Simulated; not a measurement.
## Molecular dynamics, with input and output: Mg$_{8}$O$_{8}$F (charge −1) (part 3 of 3)

Continued. System: Mg$_{8}$O$_{8}$F (defect cell, 17 atoms in the cell, total charge −1). Method: DFT PBE, scalar-relativistic, plane waves, PAW, PAW set soft_1, no spin polarisation; cutoff 420 eV, 2×2×2 k-mesh, Fermi–Dirac smearing of 0.05 eV. The structure derives from an entry of the Crystallography Open Database. It belongs to a series of runs on one base structure; here: dynamics from the last frame of the run before.

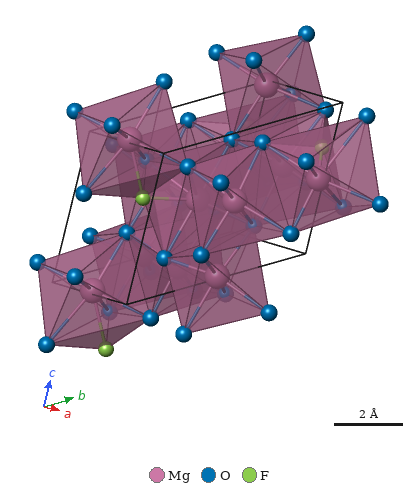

Fig. 1: The geometry at step 218 of the log (polyhedral view of the cell of the calculation, seen slightly off an axis; polyhedra are completed across the faces of the cell).

## Trajectory as extended XYZ, continued
```
17
Lattice="0.0000 3.9830 3.9830 3.9830 0.0000 3.9830 3.9830 3.9830 0.0000" Properties=species:S:1:pos:R:3:forces:R:3 step=136 time_fs=136.0 energy=-20733.43321 temperature=921.5
Mg    0.1192    0.0584   -0.1335   -0.8877   0.7027   0.4786
O     1.8891    1.9486    2.0754    0.9208   0.9540  -0.5373
Mg    2.0652    2.0424    0.1778   -0.3695  -0.7166  -1.4835
O     3.9884    3.9598    1.6931    0.8279  -1.2374   1.3319
Mg    1.9048   -0.0721    2.0068    0.0233   1.4617  -0.9619
O     4.0226    1.9972    4.0159    0.2599  -1.6179  -1.0242
Mg    3.9875    1.9868    1.9645   -0.1490   1.5092   0.4090
O     5.9507    4.0380    3.8857   -0.3135  -0.9829   1.3465
Mg   -0.0563    2.0303    2.0239    0.4982   0.2652  -0.8893
O     1.9606    3.7845    4.1239   -1.1027   0.1786  -0.2973
Mg    1.9997    3.9810    1.9370    0.9033   0.7148   0.8715
O     3.9918    6.2454    4.1214    2.1215   1.1245   0.8455
Mg    1.8761    1.9621    4.0277    0.4864  -0.0462  -0.9201
O     3.9581    4.1013    5.8628    0.6478  -1.7067   1.1547
Mg    4.0170    3.7692    3.9865   -0.8161   2.5069  -0.4174
O     5.9132    6.0775    5.8554   -1.1246  -1.0793   1.0214
F     3.0950    4.9790    3.1162   -1.9262  -2.0305  -0.9281
17
Lattice="0.0000 3.9830 3.9830 3.9830 0.0000 3.9830 3.9830 3.9830 0.0000" Properties=species:S:1:pos:R:3:forces:R:3 step=164 time_fs=164.0 energy=-20733.24101 temperature=828.9
Mg    0.0461    0.1254    0.0209    0.3603  -2.4965   0.2339
O     1.9648    1.9981    2.0511   -0.4052  -0.8164  -0.0697
Mg    2.1052    1.9576    0.0452   -1.7113   1.0956   0.3478
O     4.2150    3.8173    1.9043   -1.6351   2.1094  -0.7782
Mg    2.0401    0.0503    1.9478    0.0373  -1.1411   0.8064
O     4.1215    1.9917    3.9974   -1.8088   0.4533  -0.1140
Mg    3.8503    2.0330    2.0465    1.1599  -0.8594  -0.8283
O     6.0352    3.9225    4.0493    0.2241   1.3968  -0.5951
Mg   -0.1311    2.1035    1.8550    0.7452  -1.4442   1.7824
O     1.9282    3.7603    4.1206    0.3645   0.5558  -0.4939
Mg    1.9181    3.8983    1.9909    0.2268   0.6036   0.6792
O     4.0304    6.1424    4.0575    0.4868   0.3005   1.2257
Mg    1.8718    1.9158    4.0993    0.6824   0.8255  -0.5339
O     4.0060    3.9298    5.9476   -0.9001   1.9651  -0.0622
Mg    4.1323    4.0101    3.8256   -0.9292  -0.8999   1.5612
O     5.6556    6.1023    5.9667    2.5242  -0.6487  -1.0312
F     2.9602    4.9604    2.9321    0.5781  -0.9993  -2.1302
17
Lattice="0.0000 3.9830 3.9830 3.9830 0.0000 3.9830 3.9830 3.9830 0.0000" Properties=species:S:1:pos:R:3:forces:R:3 step=191 time_fs=191.0 energy=-20733.01744 temperature=721.2
Mg    0.0280   -0.2014    0.1599   -1.0151   2.6227  -1.9468
O     1.9742    1.9724    1.9014    0.7043   0.6994   0.5405
Mg    1.8428    2.0073   -0.1250    0.7642  -0.2346   0.7743
O     4.3126    3.9203    1.8888   -2.3782  -0.1945   1.7694
Mg    2.0630   -0.0350    2.0491    1.5012   2.0352  -0.6132
O     3.8137    2.0323    3.9436    3.9211   0.3369   0.6323
Mg    3.9949    2.0100    1.9901   -0.8676   0.5345   0.5651
O     6.0386    4.0553    4.0708   -0.7297  -1.5594  -0.0937
Mg    0.0993    2.0071    1.9756   -1.3022  -0.3384  -0.7125
O     1.8825    3.9383    4.0223   -1.1245  -1.5189   2.0634
Mg    1.8329    3.8843    2.0944    0.8852   0.2690  -2.0815
O     4.0673    5.9591    4.1348    0.5152   0.7027  -0.9190
Mg    2.0369    2.0456    3.9830   -2.0324  -0.8212   0.0615
O     3.9761    4.0702    6.0437   -0.3867  -1.8355  -0.2059
Mg    4.0071    4.0570    3.9946   -0.3405  -0.5506  -0.4744
O     5.8150    6.1913    5.7936    0.3100  -0.9188   0.8184
F     2.9330    4.9689    2.8091    1.5758   0.7716  -0.1777
17
Lattice="0.0000 3.9830 3.9830 3.9830 0.0000 3.9830 3.9830 3.9830 0.0000" Properties=species:S:1:pos:R:3:forces:R:3 step=218 time_fs=218.0 energy=-20733.17559 temperature=797.4
Mg   -0.1459   -0.0203    0.0274    2.5671  -0.7490   0.5486
O     2.1328    2.0449    1.9916   -1.2426  -0.3119  -0.3231
Mg    1.8936    1.9927   -0.1458   -1.1138   1.7638   2.6274
O     4.0766    3.8262    1.9944    1.0392   0.6242  -1.4703
Mg    2.0707    0.1097    2.0175   -1.9133  -1.8890   0.1312
O     4.0224    2.0251    4.0502   -1.3333  -1.0369  -1.1096
Mg    4.0486    2.0218    1.9618    0.6885  -0.7054   0.2789
O     5.8894    3.9011    3.9754    0.5390   1.2701  -0.2710
Mg    0.1377    1.8678    1.9804   -0.7457   0.9455   0.8229
O     1.7836    3.9412    4.2010   -0.6130  -0.2362  -0.7429
Mg    1.9876    4.0132    1.8702   -0.6765  -0.5421   1.1557
O     4.2389    6.0509    4.1063   -2.5160  -0.4463  -0.8052
Mg    2.0148    2.0029    3.9342    0.9957   0.9211   0.4084
O     3.9581    3.8796    6.0455    1.3384   1.4107  -0.2132
Mg    3.8004    3.9642    4.1056    1.5867  -0.0659  -0.6401
O     5.9644    6.1602    5.7633   -1.0819   0.0096   0.2774
F     2.9005    5.0032    3.0065    2.4816  -0.9623  -0.6749
17
Lattice="0.0000 3.9830 3.9830 3.9830 0.0000 3.9830 3.9830 3.9830 0.0000" Properties=species:S:1:pos:R:3:forces:R:3 step=245 time_fs=245.0 energy=-20733.31706 temperature=865.7
Mg    0.0599    0.0188   -0.0885   -2.4115   1.2199  -0.2812
O     1.9849    2.0299    2.0107   -0.0338  -0.3350   0.8189
Mg    2.0561    2.0813    0.2122   -0.4065  -1.2297  -3.6656
O     4.0290    3.8263    1.7368   -0.6871   0.0445   1.2362
Mg    1.8295   -0.0525    1.9730    1.8998   0.8559   0.6508
O     3.9111    1.9539    3.9700    1.2470   0.6389   0.3978
Mg    4.0775    1.9174    1.9358   -1.4860   1.3044   0.5986
O     5.9019    4.0924    3.9021    0.2740  -1.1683   0.3781
Mg   -0.0072    1.9985    2.0859   -0.0879   0.0780  -1.0570
O     1.7765    3.8540    4.1306    2.0616   0.6066   1.1825
Mg    2.0988    4.0501    1.8683   -1.6574  -1.1804  -0.5226
O     4.0437    6.1716    4.0343    0.5836  -0.7410   0.7513
Mg    1.9632    2.0947    3.9659   -0.0298  -1.8728   0.1295
O     4.0805    4.0229    5.9553   -1.0965  -1.1694  -0.4261
Mg    3.9653    3.8459    4.0637    0.1513   0.4775  -0.3389
O     5.8941    6.0487    5.9218    0.1416   1.3468  -1.3158
F     2.9733    4.8567    3.0598    1.5375   1.1244   1.4634
17
Lattice="0.0000 3.9830 3.9830 3.9830 0.0000 3.9830 3.9830 3.9830 0.0000" Properties=species:S:1:pos:R:3:forces:R:3 step=273 time_fs=273.0 energy=-20733.02001 temperature=722.3
Mg    0.0529    0.1534   -0.1101    0.2168  -3.1611   1.3364
O     1.8370    1.9298    2.0381    0.9781   1.1078   0.0421
Mg    2.0611    1.8747   -0.0017   -0.0001   1.3699   1.3519
O     3.9777    3.8595    1.7395    1.3376  -0.6575   0.2430
Mg    1.8848   -0.0097    2.0578   -0.1166  -0.3060  -1.3029
O     4.1512    1.9423    3.9664   -2.1458   2.2320  -0.0860
Mg    3.8378    2.0395    2.0040    1.3129  -0.5871  -0.5537
O     6.0395    3.9926    3.9588   -0.4102  -0.3486   0.3722
Mg   -0.1408    2.1439    1.9826    1.4923  -0.5759  -1.1188
O     1.9908    3.8505    4.2167   -0.5329  -0.3287  -2.1442
Mg    1.9572    3.9307    1.9976    1.1100   0.7309   0.3686
O     4.0935    6.2476    4.1759   -0.5540  -0.4919  -1.4135
Mg    1.8998    1.9356    4.0359    0.6529   1.5230  -0.2468
O     3.9331    4.0087    5.8785    0.8240   0.8521   0.9063
Mg    4.1727    3.8787    3.9406   -2.0780   0.0439   0.6402
O     5.8409    6.0470    5.8951   -0.6778  -0.3674   0.8050
F     3.1759    4.9688    3.0254   -1.4091  -1.0353   0.8001
17
Lattice="0.0000 3.9830 3.9830 3.9830 0.0000 3.9830 3.9830 3.9830 0.0000" Properties=species:S:1:pos:R:3:forces:R:3 step=300 time_fs=300.0 energy=-20733.25292 temperature=834.9
Mg    0.0155   -0.0799    0.0962   -0.6958   1.2992  -1.0081
O     1.9738    2.0601    1.9824   -0.5585  -1.4448  -0.4614
Mg    1.9616    1.9550   -0.0264   -0.1940  -0.0654  -0.4999
O     4.2740    3.8329    1.9159   -1.2803   0.4068  -1.0975
Mg    2.0419    0.0282    1.9584    0.1859  -0.7813   0.6734
O     3.8161    2.0902    3.9145    2.3226  -1.5097   1.2148
Mg    3.8990    2.0329    1.9356   -0.3398  -0.1502   0.5841
O     5.9696    3.8608    4.0838    0.4892   1.6482  -0.4014
Mg    0.0063    2.0967    1.8336    0.7453   0.0108   1.0933
O     1.8936    3.7964    3.9983    0.4263   1.8297   1.8166
Mg    1.9723    3.9690    2.1192   -1.0874  -0.2564  -1.9522
O     4.1098    6.0744    4.0290    0.7911   0.9067   2.4587
Mg    1.9834    1.9452    4.0722   -1.2091  -0.6968  -0.5336
O     3.9376    4.0700    6.0300    0.0220  -1.3363  -0.5082
Mg    4.0289    4.0332    4.0161    0.3304  -0.3025  -0.4785
O     5.6817    5.9913    5.9517    1.6938   1.0367  -1.0545
F     3.1161    5.0118    2.8691   -1.6418  -0.5947   0.1544
```

The run was set up as follows.

## Input
```yaml
accuracy: low
crystal:
  lattice:
    - [0.0, 3.983, 3.983]
    - [3.983, 0.0, 3.983]
    - [3.983, 3.983, 0.0]
  atoms:
    - { symbol: Mg, position: [-0.01824987, -0.00875204, 0.0197371] }
    - { symbol: O, position: [0.25738875, 0.23213779, 0.25900545] }
    - { symbol: Mg, position: [0.02708954, -0.00468706, 0.49873453] }
    - { symbol: O, position: [0.20925523, 0.23914497, 0.77155605] }
    - { symbol: Mg, position: [-0.00296183, 0.48838217, -0.01403654] }
    - { symbol: O, position: [0.23539009, 0.74389116, 0.23782119] }
    - { symbol: Mg, position: [0.00685267, 0.491269, 0.5224384] }
    - { symbol: O, position: [0.26792605, 0.74808003, 0.73353298] }
    - { symbol: Mg, position: [0.48710273, 0.01808932, 0.00802322] }
    - { symbol: O, position: [0.75662488, 0.27553847, 0.20166568] }
    - { symbol: Mg, position: [0.49916136, -0.00112268, 0.52748696] }
    - { symbol: O, position: [0.77947151, 0.24038238, 0.78648122] }
    - { symbol: Mg, position: [0.48686732, 0.50051215, -0.02072983] }
    - { symbol: O, position: [0.76160067, 0.72601705, 0.25848067] }
    - { symbol: Mg, position: [0.51139069, 0.52626671, 0.45867096] }
    - { symbol: O, position: [0.73706888, 0.72042446, 0.76503062] }
    - { symbol: F, position: [0.63791058, 0.16405618, 0.60497791] }
total_charge: -1
basis:
  ecutwfc: 420.0
kpoints:
  mp_grid: { grid: [2, 2, 2] }
hamiltonian:
  xc: pbe
  pseudopotentials: { kind: paw, paw: { folder: soft_1 } }
scf:
  occupations: { method: fermi_dirac, width: 0.05 }
  lower_state_search: "off"
md:
  timestep: 1
  n_steps: 300
  ensemble: nve
  temperature: 840.0
  initial_velocities: maxwell_boltzmann
  seed: 782960
```

Run as:
```bash
dft run input.yaml --threads 1 --pin off --max-ram 3072MiB --backend cpu --events-out ev --progress --plain --runs-dir out
```

## Key numbers

- outcome: finished
- mean temperature over the second half: 818 K
- trajectory: 300 steps, 300 fs
- ensemble: nve
- temperature in the input: 840.0 K
- time step: 1 fs
- electrons treated: 136
- potential energy (free energy of the electrons) (last step): −20733.2529 eV
- Fermi energy (last step): 15.405 eV
- largest force (length of the vector) (last step): 3.025 eV/Å
- hardware: 1 thread of Arm Neoverse N1, 24 GiB of memory available, shared host
- wall time: 22 min
- peak memory: 0.57 GiB

## Notes

The input asks for low accuracy. The cell is charged and computed with a neutralising background, so its energy and pressure depend on the cell and aren't those of a real crystal. The k-point mesh is coarse for a cell of this size, so the results may not be converged. So short a trajectory is not equilibrated.
